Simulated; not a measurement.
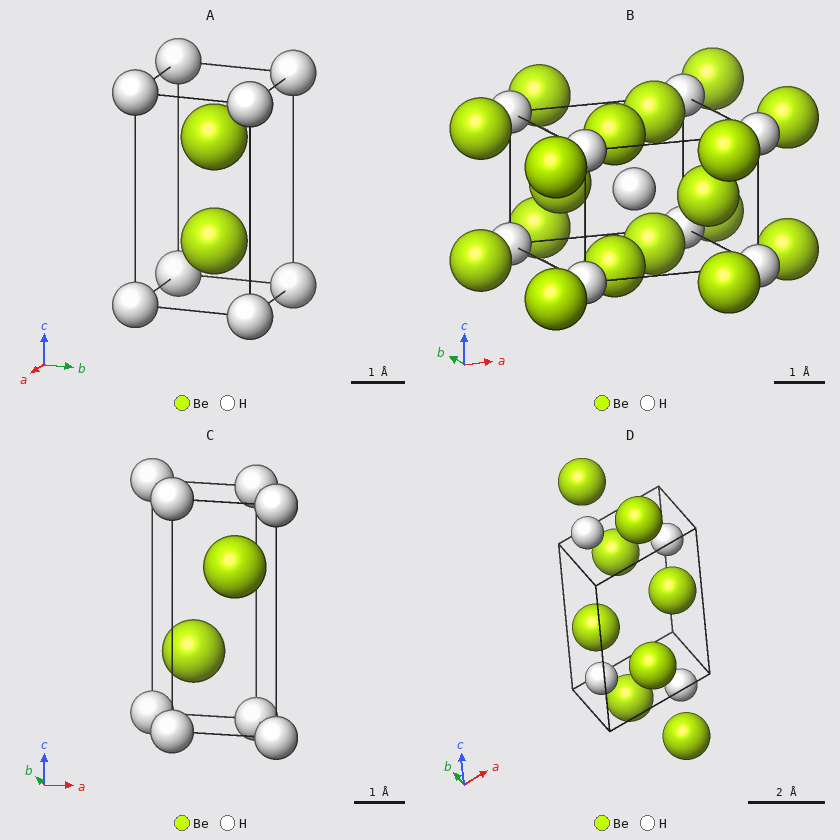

Four structures of Be2H, each relaxed to rest (conventional cells in solid outline, small ones repeated, each panel with its own scale). Method: DFT PBE, scalar-relativistic, plane waves, PAW, without spin polarisation.

### Give the type and space group of each panel.

A: 3 atoms a cell on a primitive tetragonal lattice, P4/mmm; B: 6 atoms a cell on a primitive tetragonal lattice, P4_2/mnm; C: 3 atoms a cell on a primitive hexagonal lattice, P-3m1; D: 6 atoms a cell on a primitive triclinic lattice, P-1.

### Rank them by energy, lowest first.

D, then C (+132 meV/atom), B (+257 meV/atom) and A (+617 meV/atom), energies at zero smearing.

### Collect the results in a table.

| panel | structure | E − E(lowest) (meV/atom) | volume (Å³/atom) | gap (eV) |
| --- | --- | --- | --- | --- |
| D | P-1 | 0 | 7.0 | metal |
| C | P-3m1 | 132 | 6.7 | metal |
| B | P4_2/mnm | 257 | 6.7 | metal |
| A | P4/mmm | 617 | 7.6 | metal |

Some of these may be structure types tried for this composition rather than known phases, and the most stable form need not be among them. Gaps are taken on the k-mesh, the band path or extra points of each run.

Time and hardware: 4 timed runs behind this (PBE cell relaxation; inputs of 3 to 6 atoms) needed 7.3 s to 3 min of wall time each, on 1 to 2 threads of Arm Neoverse V1 or Arm Neoverse V2. Launch command of the longest: `dft run input.yaml --threads 1 --pin off --max-ram 2560MiB --backend cpu --events-out ev --progress --plain --runs-dir out`. The hosts were shared, and the program was a development build.
